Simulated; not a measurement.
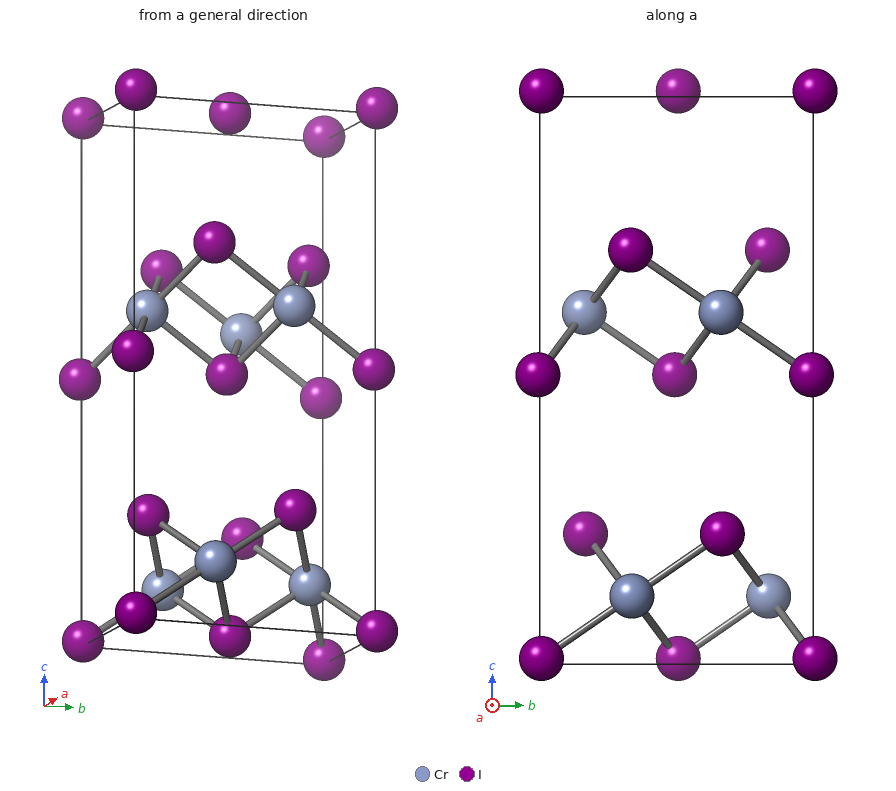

A ball-and-stick rendering, viewed from a general direction and along the a axis. Thin lines show the conventional unit cell, with boundary atoms drawn in all their periodic places.

Lattice: a = 4.11 Å, b = 7.06 Å, c = 14.65 Å, α = 90.00°, β = 90.00°, γ = 90.00°.

The bonds drawn are Cr–I up to 3.57 Å (cut-off distances).

Question: What is the chemical formula?

Answer: CrI2. The cell holds 4 Cr, 8 I, counting shared atoms by their share.

Question: Which Bravais lattice does it have?

Answer: Base-centred orthorhombic.

Question: What is the Hermann-Mauguin symbol of the space group?

Answer: Cmc2_1 (No. 36), with Cr on 4a, I on 4a and I on 4a.

Question: Describe the environment of the I atoms.

Answer: Each I has three Cr in a trigonal pyramidal arrangement at about 2.8 Å.

Question: Describe the connectivity.

Answer: The bonds build CrI2 layers parallel to (001).

Provenance: a structure as deposited in the Crystallography Open Database. The geometry comes from a coarse first relaxation with DFT PBE, scalar-relativistic, plane waves, PAW.

The PBE cell relaxation behind this (6 atoms in its input) needed 2.7 min of wall time on 4 threads of Intel Xeon 6975P-C (Granite Rapids), with a peak memory of 0.94 GiB. The host was shared with other jobs. The program was a development build.
